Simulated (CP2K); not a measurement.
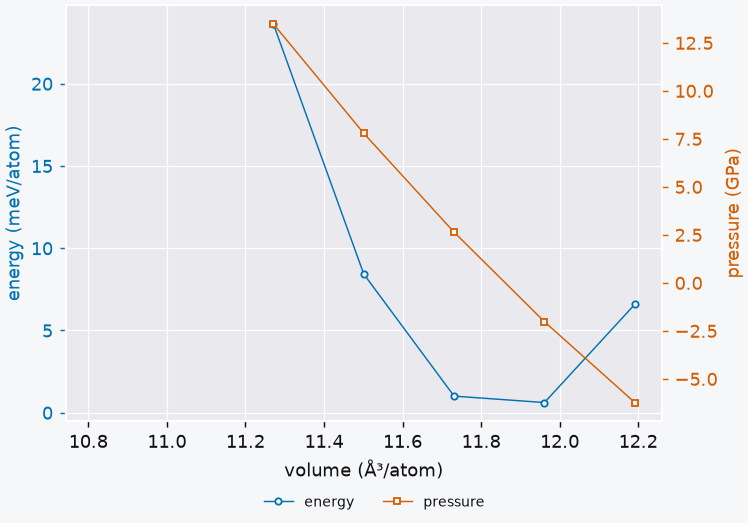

Plotted: energy and pressure against volume for Cr, space group Cmcm (No. 63).

Structure:
```yaml
crystal:
  lattice:
    - [2.72065, 0.00000, 0.00000]
    - [-1.75344, 2.08024, 0.00000]
    - [0.00000, 0.00000, 4.06431]
  atoms:
    - { symbol: Cr, position: [0.87053, 0.12947, 0.75000] }
    - { symbol: Cr, position: [0.12947, 0.87053, 0.25000] }
```

Computed with CP2K 2026.2: DFT in Gaussian orbitals with a plane-wave density, collinear spins; energies at scaled volumes of the given cell, shape and fractions fixed, counted from the fit's minimum, third-order Birch-Murnaghan fit. Level: PBE, collinear spin.

- k mesh: 13×13×7
- occupations: Fermi–Dirac
- smearing width: 0.05 eV
- potentials: GTH PBE with UZH TZVP basis (short range sets on d metals)
- density cutoff: 6803 eV
- program settings: ngrids 5, basis sets Cr TZVP-MOLOPT-SR-GTH-q14, cutoff ry 500 Ry, rel cutoff ry 60 Ry

The points at volume 10.81 Å³/atom and 11.04 Å³/atom are left out of the plot. What values does the calculation give there?

| volume (Å³/atom) | energy (meV/atom) | pressure (GPa) |
| --- | --- | --- |
| 10.81 | 80.52 | 26.81 |
| 11.04 | 47.14 | 19.83 |

Caveats: the atomic fractions, and in a volume scan the shape, are frozen while scaling, which makes layered, chain and framework solids too stiff.

Timing: the PBE equation of state behind this (2 atoms in its input) took 20 min of wall time on one thread of Intel Xeon 6975P-C (Granite Rapids). The host was shared with other jobs.
